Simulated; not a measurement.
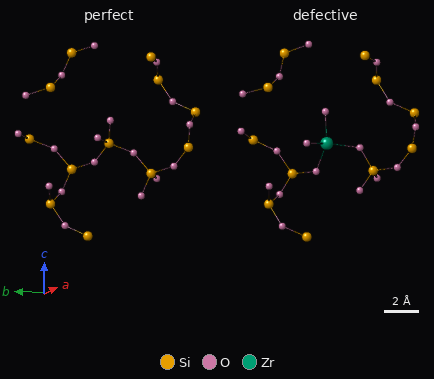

Left: perfect SiO$_{2}$. Right: the same region with one point defect, after relaxing the atoms in a supercell of 48 sites. Style: ball-and-stick. Shown: the atoms within 6.0 Å of one point, in a slice 3.4 Å thick across the line of sight, from a free direction.

Computed with DFT PBE, scalar-relativistic, plane waves, PAW. (plane-wave cutoff 420 eV; k-point mesh 2 × 2 × 2; occupations gaussian; smearing width 0.01 eV; mesh shifted by (0.5, 0.5, 0.5); collinear spin) The cell is small and the k-mesh coarse, so the numbers are rough. A uniform background neutralises the charged cell. The axes drawn are those of the host's conventional cell.

Q: Which defect is it?

A: A silicon atom is replaced by zirconium.

The charge state of the cell is −1.

Q: What does the relaxation do around it?

A: In the host the Si atom has 4 O at 1.62 to 1.63 Å; the Zr atom ends with 4 O at 2.02 Å. Of the host's atoms, an oxygen atom moves furthest from its site, by 0.64 Å. The Zr atom itself moves about 0.08 Å from where it was put, the exact value depending on how a shift of the host is counted. The cell's net moment is 1.00 μB.

Wall-clock times with 48 atoms in the input, where recorded: PBE single point, 16 s; PBE relaxation, 19 min. They ran on 4 threads of Arm Neoverse V1. This isn't a like-for-like benchmark. The machines were shared, so the times are rough. The program was a development build.
